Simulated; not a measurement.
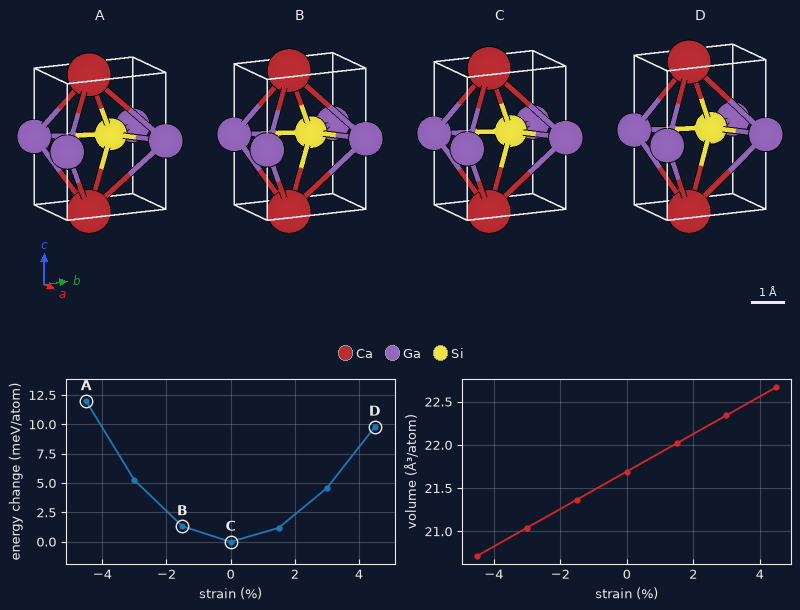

Members of a series of calculations on solid CaGaSi (set up in P-6m2), marked on the first curve. A ball-and-stick model of the cell of the calculation, seen slightly off an axis.

These are results of an electronic-structure code, DFT PBE, scalar-relativistic, plane waves, PAW, not measurements. Set-up: plane-wave cutoff 420 eV; k-point mesh 12 × 12 × 10; occupations gaussian; smearing width 0.1 eV; no spin polarisation.

Q: Which kind of strain is it, and how does the structure respond?

A: Strain along c alone, the other axes held, atoms relaxed. A (strain −4.5 %): energy change 12.0 meV/atom, volume 20.72 Å³ per atom. B (strain −1.5 %): energy change 1.3 meV/atom, volume 21.37 Å³ per atom. C (strain 0.0 %): energy change 0.0 meV/atom, volume 21.69 Å³ per atom. D (strain 4.5 %): energy change 9.8 meV/atom, volume 22.67 Å³ per atom. The rest compares A with D. Cell: a = b unchanged at 4.149 Å, c 4.168 → 4.561 Å (+9.4 %). Volume +9.4 %. Near-neighbour distances before and after: Ca–Si 3.175 → 3.308 Å, Ca–Ga 3.175 → 3.308 Å.

Run times: 7 of the runs behind this (PBE single point; inputs of 3 atoms) needed 9.4 to 21 s of wall time each (median 20 s), on one thread (processor not recorded). The program was a development build.
